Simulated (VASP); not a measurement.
System: MgS (space group Fm-3m).

Calculation (VASP 6.6.1): plane-wave DFT, no spin polarisation; energies at scaled volumes of the given cell, shape and fractions fixed, counted from the fit's minimum, third-order Birch-Murnaghan fit. All runs: no spin polarisation.

```
       setting                                 value
        k mesh                                 8×8×8
   occupations                              Gaussian
smearing width                               0.02 eV
    potentials  VASP PAW PBE potentials, recommended
   wave cutoff                                520 eV
```

Describe the result: the energy against volume, with one curve for each functional. The cases: PBEsol; PBE + D3(BJ).

The fitted equilibrium volumes, smallest first, are PBE + D3(BJ) 17.068, PBEsol 17.360 Å³/atom. The fitted bulk moduli, smallest first, are PBEsol 78.9, PBE + D3(BJ) 81.8 GPa.

PBEsol:
```json
{"volume (Å³/atom)": "16.66", "energy (meV/atom)": "7.40"}
{"volume (Å³/atom)": "17.01", "energy (meV/atom)": "1.81"}
{"volume (Å³/atom)": "17.36", "energy (meV/atom)": "0.00"}
{"volume (Å³/atom)": "17.70", "energy (meV/atom)": "1.62"}
{"volume (Å³/atom)": "18.05", "energy (meV/atom)": "6.35"}
```

PBE + D3(BJ):
```json
{"volume (Å³/atom)": "16.38", "energy (meV/atom)": "7.55"}
{"volume (Å³/atom)": "16.72", "energy (meV/atom)": "1.84"}
{"volume (Å³/atom)": "17.06", "energy (meV/atom)": "0.00"}
{"volume (Å³/atom)": "17.41", "energy (meV/atom)": "1.65"}
{"volume (Å³/atom)": "17.75", "energy (meV/atom)": "6.46"}
```

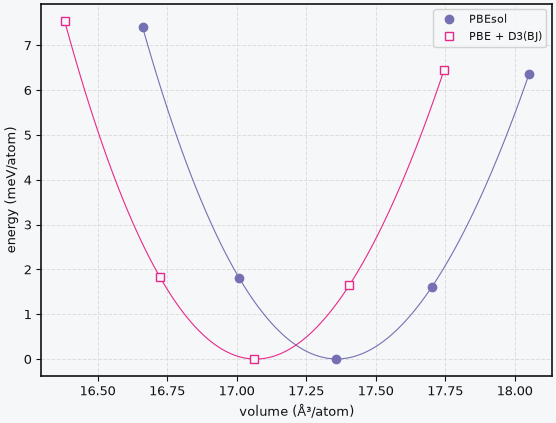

Wall time of the runs with 2 atoms in the input: PBEsol equation of state (6 runs), 7.3 to 39 s each on one MPI rank of AMD EPYC 7R13 (Zen 3); PBE+D3(BJ) equation of state (6 runs), 15 to 91 s each on one MPI rank of Intel Xeon Platinum 8375C (Ice Lake). Launch command: `mpirun -np 1 vasp_std > vasp.out`. The times give a sense of scale, and aren't a controlled comparison. The hosts were shared with other jobs.
